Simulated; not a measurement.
The input:

```
crystal:
  lattice:
    - [1.6066071558, 0.9275750739, 6.1049126586]
    - [-1.6066071558, 0.9275750739, 6.1049126586]
    - [0.0, -1.8551501478, 6.1049126586]
  atoms:
    - { symbol: K, position: [0.0, 0.0, 0.0] }
    - { symbol: Sc, position: [0.5, 0.5, 0.5] }
    - { symbol: O, position: [0.7740250572, 0.7740250572, 0.7740250572] }
    - { symbol: O, position: [0.2259749428, 0.2259749428, 0.2259749428] }
kpoints:
  mp_grid: { grid: [10, 10, 10] }
  band_path:
    path:
      - [0.0, 0.0, 0.0]
      - [0.5, 0.5, 0.5]
      - [0.817943002, 0.182056998, 0.5]
      - [0.5, -0.182056998, 0.182056998]
      - [0.5, 0.0, 0.0]
      - [0.341028499, -0.341028499, 0.0]
      - [0.658971501, 0.0, 0.341028499]
      - [0.5, 0.0, 0.5]
      - [0.0, 0.5, 0.5]
    npoints: 1
hamiltonian:
  xc: lda
scf:
  occupations: { method: fixed }
  n_extra_bands: 5
output:
  forces: true
  stress: true
  eigenvalues: true
```

Launched with:
```bash
dft run input.yaml --threads 2 --pin off --max-ram 2211MiB --backend cpu --events-out ev --progress --plain --runs-dir out
```

Predict the main features of the density of states.

There is a gap; over the k points computed it is 3.52 eV (indirect; the smallest direct gap is 4.01 eV). The upper group of valence states starts about 3.3 eV under the valence-band top, with a gap beneath it; it holds about 12 electrons a cell. Within the window shown, the tallest peak of the filled states lies 11.6 eV under the valence-band top, at about 10 states per eV and cell.

The cell is at −6 GPa in this functional.

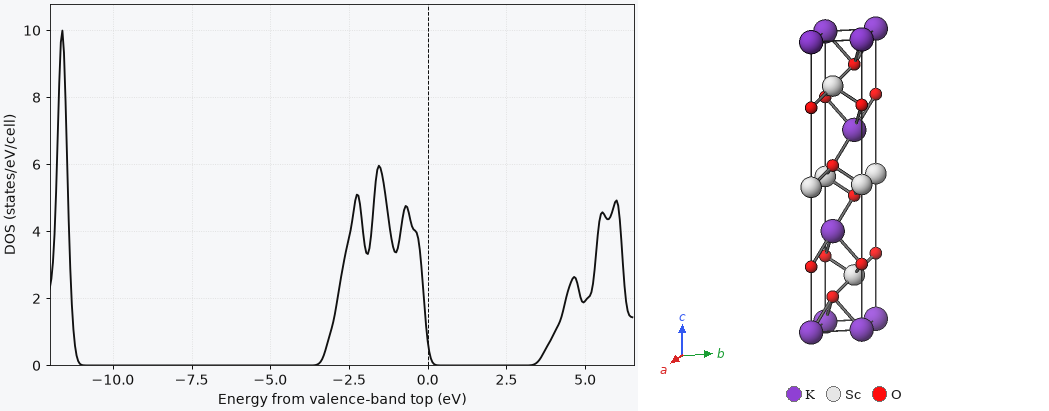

Density of states, beside the structure. Energies are counted from the top of the valence band. The curve is built from the levels of the k mesh with Gaussians 0.3 eV wide, which also blur the band edges.

Timing: the LDA single point behind this (4 atoms in its input) took 4.6 s of wall time on 2 threads of Arm Neoverse V1. The host was shared, so the time is rough. The program was a development build.
